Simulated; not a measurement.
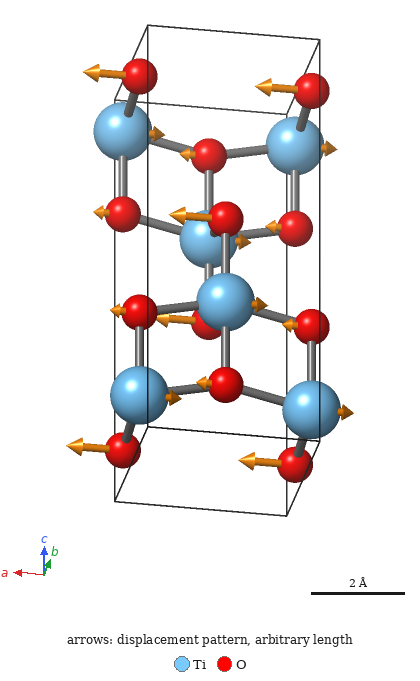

Phonons of solid TiO2, space group I4₁/amd (No. 141), at the zone centre. The optical levels lie at 172 (×2), 199 (×2), 284 (×2), 382, 403, 441 (×2), 511, 527, 552, 643 (×2) cm⁻¹. One mode is drawn. The orange arrows give the relative displacements of the atoms. Style: ball-and-stick. Shown: the conventional cell (2 times the calculation's cell), from a free direction. Lengths and directions refer to the drawn axes.

Level of theory: DFT r2SCAN+U, scalar-relativistic, plane waves, PAW. Settings: plane-wave cutoff 500 eV; k-point mesh 6 × 6 × 6; occupations gaussian; smearing width 0.05 eV; U Ti 4.0 eV; no spin polarisation.

Frequencies are those without the non-analytic (LO–TO) term.

Q: To which level does it belong?

A: The level at 284 cm⁻¹. This is the E_u mode (doubly degenerate; one member of the set is drawn), optical level 3 of 10, counted from below, infrared-active by symmetry. All motion is along a; the kinetic energy is shared as O 64 %, Ti 36 %.

The r2SCAN+U phonon run behind this took 5.7 min on 2 threads of Arm Neoverse V2, with a peak memory of 1.2 GiB. Command: `dft run input.yaml --threads 2 --pin off --max-ram 5120MiB --backend cpu --events-out ev --progress --plain --runs-dir out`. The host was shared with other jobs. The program was a development build.
